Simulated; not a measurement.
A series of calculations on TiO2

## 1. Relaxation

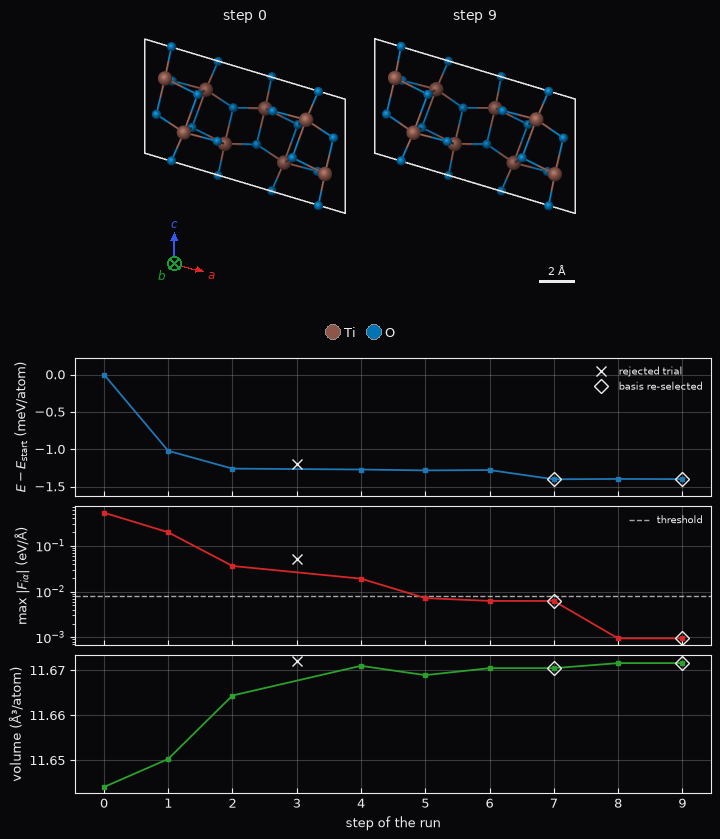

First and last geometry of a relaxation of crystalline TiO2 (set up in C2/m), with the history of the run. A ball-and-stick model of the conventional cell (2 times the calculation's cell), seen along the b axis. Lengths and directions refer to the drawn axes.

Case: biaxial strain in the a-b plane of -1.0 %; c and atoms relaxed.

The calculation used DFT PBEsol, scalar-relativistic, plane waves, PAW. Set-up: plane-wave cutoff 420 eV; k-point mesh 6 × 6 × 4; occupations gaussian; smearing width 0.02 eV; no spin polarisation; cell relaxed at fixed a, b, gamma; force threshold 0.008 eV/Å; at most 40 steps.

Q: What do the curves and the structures tell?

A: It converged. The energy falls by 1.4 meV per atom in 6 accepted moves (9 points after the start). The largest force component goes from 0.53 to 0.00095 eV/Å. The pressure goes from 2.94 to 2.47 GPa. The line search rejected the trial step at point 3 of the run, counted from 0. The SCF was repeated twice at an unchanged geometry on a basis and grid sized afresh for the cell, which shifted the energy by 0.1 meV per atom at most. The largest moves relative to the cell, 0.026 Å, are those of Ti atoms. By element the largest moves are Ti 0.026 Å, O 0.023 Å. The volume changes by +0.2 %, with a unchanged at 12.038 Å, b unchanged at 3.693 Å, c 6.563 → 6.580 Å (+0.3 %). Among the contacts that change: O–Ti 2.318 → 2.354 Å, Ti–Ti 3.094 → 3.114 Å, O–Ti 1.987 → 2.003 Å, Ti–Ti 3.061 → 3.074 Å. Bond angles that change, for instance: Ti–O–Ti 147.7° → 145.7°. The space group stays C2/m (No. 12).

```csv
step,"E − E(0), meV/atom","largest force component, eV/Å","pressure, GPa","volume, Å³/atom",note
0,0.00,0.5280,2.94,11.644,
1,-1.02,0.1970,2.85,11.650,
2,-1.26,0.0362,2.61,11.664,
3,-1.20,0.0514,2.46,11.672,rejected
4,-1.27,0.0191,2.48,11.671,
5,-1.28,0.0072,2.49,11.669,
6,-1.28,0.0062,2.47,11.670,
7,-1.40,0.0062,2.49,11.670,"same geometry, new basis"
8,-1.40,0.0009,2.47,11.672,
9,-1.40,0.0009,2.47,11.672,"same geometry, new basis"
```

## 2. Relaxation

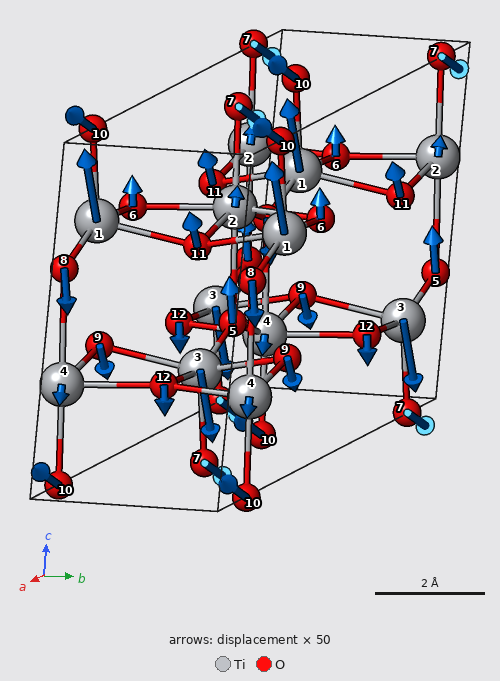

This is a relaxation of solid TiO$_{2}$ (set up in C2/m). The starting structure is drawn; blue arrows show the displacements (the part carried along by the change of the cell is left out), magnified 50 times.

A ball-and-stick model of the conventional cell (2 times the calculation's cell), seen slightly off an axis. Lengths and directions refer to the drawn axes.

Case: biaxial strain in the a-b plane of -2.0 %; c and atoms relaxed.

Method: DFT PBEsol, scalar-relativistic, plane waves, PAW.

The input:
```yaml
crystal:
  lattice:
    - [5.9581225069, -1.8277795371, 0.0001539827]
    - [5.9581225069, 1.8277795371, 0.0001539827]
    - [-1.8669239165, 0.0, 6.3238695491]
  atoms:
    - { symbol: Ti, position: [0.8066231087, 0.8066231087, 0.7197250288] }
    - { symbol: Ti, position: [0.1010543779, 0.1010543779, 0.710237951] }
    - { symbol: Ti, position: [0.1933768913, 0.1933768913, 0.2802749712] }
    - { symbol: Ti, position: [0.8989456221, 0.8989456221, 0.289762049] }
    - { symbol: O, position: [0.0588657873, 0.0588657873, 0.3723663719] }
    - { symbol: O, position: [0.6383550372, 0.6383550372, 0.7068043956] }
    - { symbol: O, position: [0.1318215088, 0.1318215088, 0.0024944285] }
    - { symbol: O, position: [0.9411342127, 0.9411342127, 0.6276336281] }
    - { symbol: O, position: [0.7353443504, 0.7353443504, 0.3469713384] }
    - { symbol: O, position: [0.8681784912, 0.8681784912, 0.9975055715] }
    - { symbol: O, position: [0.2646556496, 0.2646556496, 0.6530286616] }
    - { symbol: O, position: [0.3616449628, 0.3616449628, 0.2931956044] }
basis:
  ecutwfc: 420
kpoints:
  mp_grid: { grid: [6, 6, 4] }
hamiltonian:
  xc: pbesol
scf:
  occupations: { method: gaussian, width: 0.02 }
output:
  forces: true
  stress: true
  eigenvalues: true
relax:
  adjacent_minimum: "off"
  f_tol: 0.008
  max_steps: 40
  cell: { stress_tol: 0.015, fix: [a, b, gamma] }
```

Run as
```bash
dft run input.yaml --threads 2 --pin off --max-ram 5120MiB --backend cpu --events-out ev --progress --plain --runs-dir out
```

**What did the optimiser do to the structure, and how much energy did it gain?**

Over 6 accepted moves (9 points after the start) the energy falls by 1.5 meV per atom. Largest force component: 0.46 eV/Å at the start, 0.0037 eV/Å at the end. The pressure goes from 6.28 to 4.99 GPa. The line search rejected the trial step at point 3 of the run, counted from 0. The SCF was repeated twice at an unchanged geometry on a basis and grid sized afresh for the cell, which shifted the energy by 0.3 meV per atom at most. The largest moves relative to the cell, 0.033 Å, are those of Ti1 and Ti3. Ti3 goes roughly along [−1 0 −3]. Largest moves by element: Ti 0.033 Å, O 0.028 Å. The volume changes by +0.6 %, with a unchanged at 11.916 Å, b unchanged at 3.656 Å, c 6.594 → 6.636 Å (+0.6 %). Some distances before and after: Ti2–Ti4 3.115 → 3.136 Å, Ti1–Ti2 3.043 → 3.057 Å, Ti1–O6 1.983 → 1.996 Å, Ti2–O11 2.088 → 2.100 Å. Among the angles between lasting bonds that change: Ti3–O5–Ti4 145.2° → 142.7°, O5–Ti3–O12 159.5° → 157.3°. The space group stays C2/m (No. 12).

## 3. Series

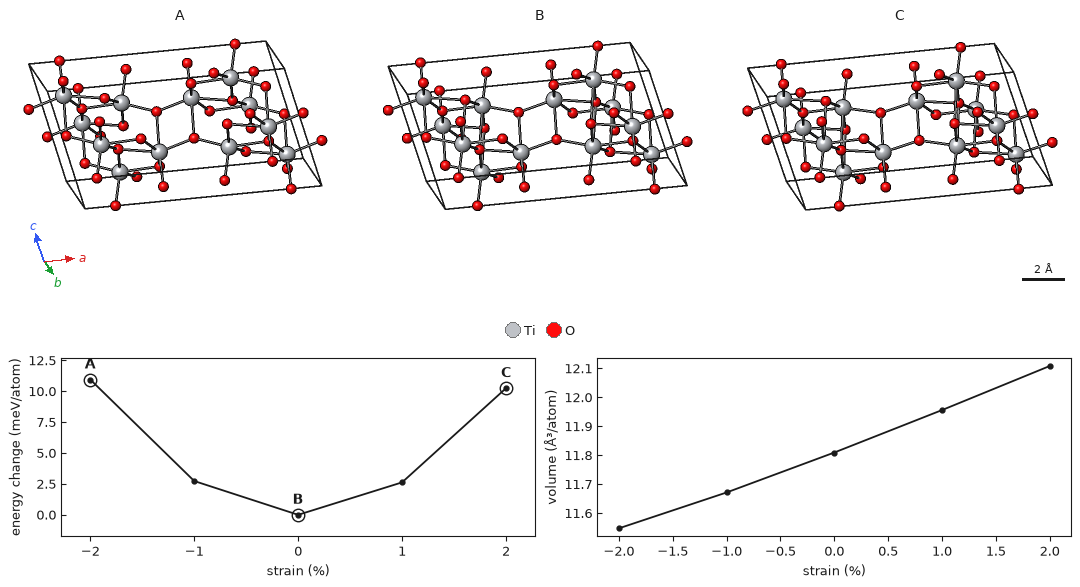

Members of a series of calculations on crystalline TiO₂ (set up in C2/m), marked on the first curve. A ball-and-stick model of the conventional cell (2 times the calculation's cell), seen from a free direction. Lengths and directions refer to the drawn axes.

Level of theory: DFT PBEsol, scalar-relativistic, plane waves, PAW. Settings: plane-wave cutoff 420 eV; k-point mesh 6 × 6 × 4; occupations gaussian; smearing width 0.02 eV; no spin polarisation.

Question: Describe the series.

Answer: Biaxial strain in the a–b plane, c and atoms relaxed. A (strain −2.0 %): energy change 11.0 meV/atom, volume 11.55 Å³ per atom. B (strain 0.0 %): energy change 0.0 meV/atom, volume 11.81 Å³ per atom. C (strain 2.0 %): energy change 10.3 meV/atom, volume 12.11 Å³ per atom. The rest compares A with C. Cell: a 11.916 → 12.403 Å (+4.1 %), b 3.656 → 3.805 Å (+4.1 %), c 6.636 → 6.452 Å (−2.8 %), β 106.5° → 107.3°. Volume +4.9 %. Near-neighbour distances before and after: O–Ti 2.422 → 2.233 Å, O–Ti 1.870 → 1.962 Å, O–Ti 1.884 → 1.962 Å.

Wall time of the runs with 12 atoms in the input, where recorded: PBEsol single point, 4.2 s; PBEsol cell relaxation (4 runs), 32 to 47 s each. They ran on 2 threads of AMD EPYC 9R45 (Zen 5). The times give a sense of scale, and aren't a controlled comparison. The hosts were shared with other jobs. The program was a development build.
